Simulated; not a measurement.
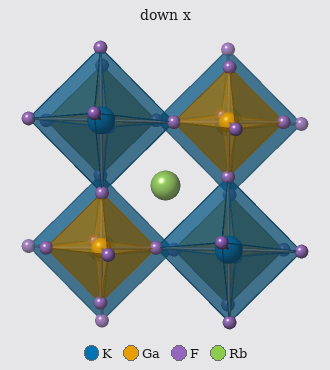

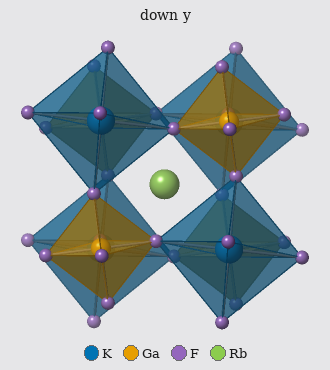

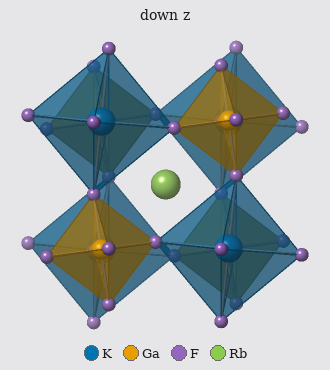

Blocks of 2 × 2 × 2 octahedra, seen down the three pseudocubic axes x, y and z (centre-to-centre directions).

The compound is KRb₂GaF₆, taken as coordinates from a relaxation with the program, DFT PBEsol, scalar-relativistic, plane waves, PAW.

Question: Which atoms centre the octahedra, which link them, and which fill the cavities?

Answer: K and Ga at the centres, F at the shared corners, Rb in the cavities: a perovskite-type framework of corner-sharing octahedra.

Question: Which views show in-phase and which out-of-phase tilting?

Answer: About x: no tilt; about y: out of phase, 6.6°; about z: out of phase, 6.6°. Glazer symbol a⁰b⁻b⁻ (angles are the components of the best-fitting rigid rotation, averaged over the octahedra).

Question: What are the K–F–Ga angles?

Answer: K–F–Ga angles along x: 161.9°; along y: 166.2°; along z: 166.2°.

Question: How are K and Ga ordered over the octahedra?

Answer: K and Ga are ordered in the rock-salt pattern: every octahedron is linked to six of the other kind.

Question: Which space group does the whole structure have?

Answer: C2/m (No. 12).

Time and hardware: the PBEsol cell relaxation behind this (10 atoms in its input) took 79 s of wall time on 2 threads of Intel Xeon 6975P-C (Granite Rapids), with a peak memory of 0.84 GiB. Command: `dft run input.yaml --threads 2 --pin off --max-ram 5120MiB --backend cpu --events-out ev --progress --plain --runs-dir out`. The host was shared with other jobs. The program was a development build.
